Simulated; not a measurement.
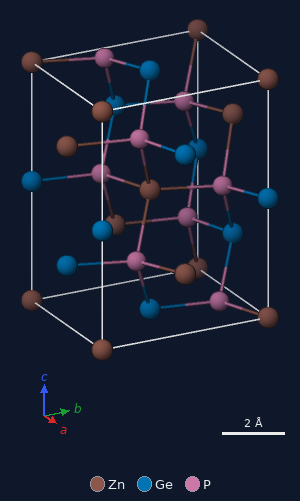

Starting frame of a dynamics run of a 16-atom cell of ZnGeP$_{2}$ (set up in I-42d). Style: ball-and-stick. Shown: the simulation cell, slightly off an axis. Bonds to atoms that aren't drawn are left out.

These are results of an electronic-structure code, DFT PBEsol, scalar-relativistic, plane waves, PAW, not measurements.

Input
```yaml
crystal:
  lattice:
    - [2.8181247152, -2.8181247152, 5.5536670212]
    - [2.8181247152, -2.8181247152, -5.5536670212]
    - [5.6362494304, 5.6362494304, 0.0]
  atoms:
    - { symbol: Zn, position: [0.0, 0.0, 0.0] }
    - { symbol: Zn, position: [0.5, 0.5, 0.5] }
    - { symbol: Zn, position: [0.0, 0.5, 0.25] }
    - { symbol: Zn, position: [0.5, 0.0, 0.75] }
    - { symbol: Ge, position: [0.5, 0.5, 0.0] }
    - { symbol: Ge, position: [0.0, 0.0, 0.5] }
    - { symbol: Ge, position: [0.5, 0.0, 0.25] }
    - { symbol: Ge, position: [0.0, 0.5, 0.75] }
    - { symbol: P, position: [0.132, 0.882, 0.257] }
    - { symbol: P, position: [0.632, 0.382, 0.757] }
    - { symbol: P, position: [0.632, 0.882, 0.493] }
    - { symbol: P, position: [0.132, 0.382, 0.993] }
    - { symbol: P, position: [0.618, 0.368, 0.243] }
    - { symbol: P, position: [0.118, 0.868, 0.743] }
    - { symbol: P, position: [0.618, 0.868, 0.007] }
    - { symbol: P, position: [0.118, 0.368, 0.507] }
basis:
  ecutwfc: 420
kpoints:
  mp_grid: { grid: [2, 2, 2], shift: [0.5, 0.5, 0.5] }
hamiltonian:
  xc: pbesol
scf:
  occupations: { method: fermi_dirac, width: 0.2241 }
  lower_state_search: "off"
  convergence: { dr2_threshold: 1.0e-07 }
output:
  forces: true
  stress: true
md:
  timestep: 12.0
  n_steps: 30
  ensemble: nve
  temperature: 2600.0
  initial_velocities: maxwell_boltzmann
  seed: 74747
```

Command:
```bash
dft run input.yaml --threads 4 --pin off --max-ram 5120MiB --backend cpu --events-out ev --progress --plain --runs-dir out
```

Q: Predict how the run goes.

A: The mean temperature in the second half is 1304 K (standard deviation 263 K). The potential energy in the second half lies on average 168 meV per atom above the first frame. The mean pressure there is −4.7 GPa. In the second half of the run the atoms are, in the root-mean-square, this far from where they began (common drift taken out): Zn 0.39 Å, Ge 0.32 Å, P 0.26 Å. That is small against the typical shortest distance between atoms in the first frame, about 2.4 Å: the atoms vibrate about their sites and the arrangement holds. The total energy moves between 0 and 18 meV per atom from its start, in jumps that begin near 0 fs. That is too much for reliable dynamics. The time step of 12 fs is long for the fastest vibrations here (lightest element phosphorus).

Along the run (each row but the first and the last is the mean over the interval that it begins):

```json
{"time (fs)": "0.0", "potential energy (meV/atom)": "0.0", "T (K)": "2600", "p (GPa)": "-5.2"}
{"time (fs)": "36.0", "potential energy (meV/atom)": "212.2", "T (K)": "946", "p (GPa)": "-3.8"}
{"time (fs)": "72.0", "potential energy (meV/atom)": "217.8", "T (K)": "904", "p (GPa)": "-4.7"}
{"time (fs)": "108.0", "potential energy (meV/atom)": "181.0", "T (K)": "1199", "p (GPa)": "-5.3"}
{"time (fs)": "144.0", "potential energy (meV/atom)": "190.1", "T (K)": "1129", "p (GPa)": "-5.3"}
{"time (fs)": "180.0", "potential energy (meV/atom)": "145.0", "T (K)": "1500", "p (GPa)": "-4.9"}
{"time (fs)": "216.0", "potential energy (meV/atom)": "138.3", "T (K)": "1547", "p (GPa)": "-4.5"}
{"time (fs)": "252.0", "potential energy (meV/atom)": "178.8", "T (K)": "1207", "p (GPa)": "-4.4"}
{"time (fs)": "288.0", "potential energy (meV/atom)": "203.0", "T (K)": "1031", "p (GPa)": "-4.9"}
{"time (fs)": "324.0", "potential energy (meV/atom)": "169.3", "T (K)": "1296", "p (GPa)": "-4.6"}
{"time (fs)": "360.0", "potential energy (meV/atom)": "192.5", "T (K)": "1127", "p (GPa)": "-5.0"}
```

The paths of the atoms:

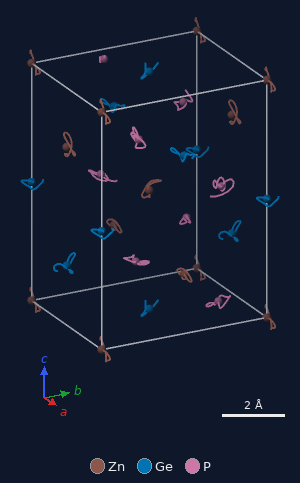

The run took of the order of 6 core-minutes on a shared host.
